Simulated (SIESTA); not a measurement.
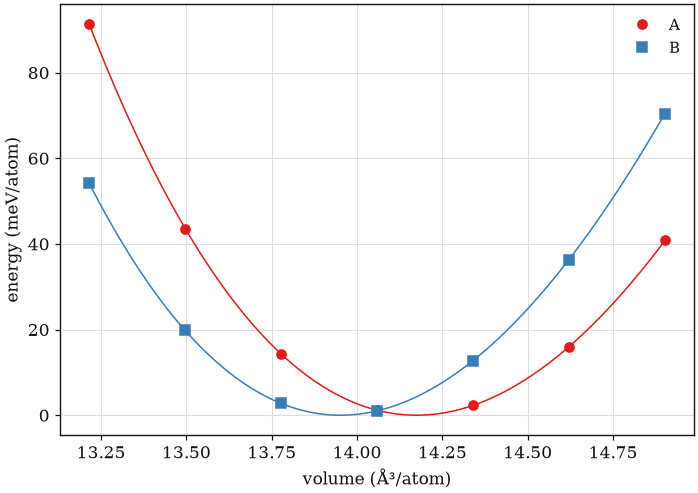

The figure compares two calculations of the energy against volume, each curve from its own zero. The first is for Ir, space group Fm-3m (No. 225).

The cell holds 1 atom.

Calculation (SIESTA 5.4.2): DFT in numerical atomic orbitals with pseudopotentials, no spin polarisation; energies at scaled volumes of the given cell, shape and fractions fixed, counted from the fit's minimum, third-order Birch-Murnaghan fit. Level: LDA.

- k mesh: 12×12×12
- occupations: Fermi–Dirac
- smearing width: 0.05 eV
- potentials: PseudoDojo 0.4 standard, converted to PSML, two zetas on semicore shells
- program settings: basis DZP, mesh cutoff 800 Ry

In the second, the level changes from LDA to PBEsol.

Which of A and B is the second calculation, and what did the change do?

Answer. A. The equilibrium volume rises from 13.95 to 14.17 Å³/atom (+1.6 %) and the bulk modulus falls from 400 to 389 GPa (−2.7 %).

For LDA, limits of the calculation: mulliken charges mean little with such far-reaching orbitals; short basis over semicore shells; valence orbitals made in semicore potential.

For PBEsol, limits of the calculation: mulliken charges mean little with such far-reaching orbitals; potentials made for another functional; short basis over semicore shells; valence orbitals made in semicore potential.

V0 and the bulk modulus come from third-order Birch–Murnaghan fits.

Wall-clock times: LDA single point (7 runs), 18 to 25 s each; PBEsol single point (7 runs), 23 to 26 s each; LDA equation of state, 2.5 min; PBEsol equation of state, 2.9 min. They ran on one thread of Intel Xeon 6975P-C (Granite Rapids). Each time covers all that its run computed. The hosts were shared with other jobs, which can slow a run.
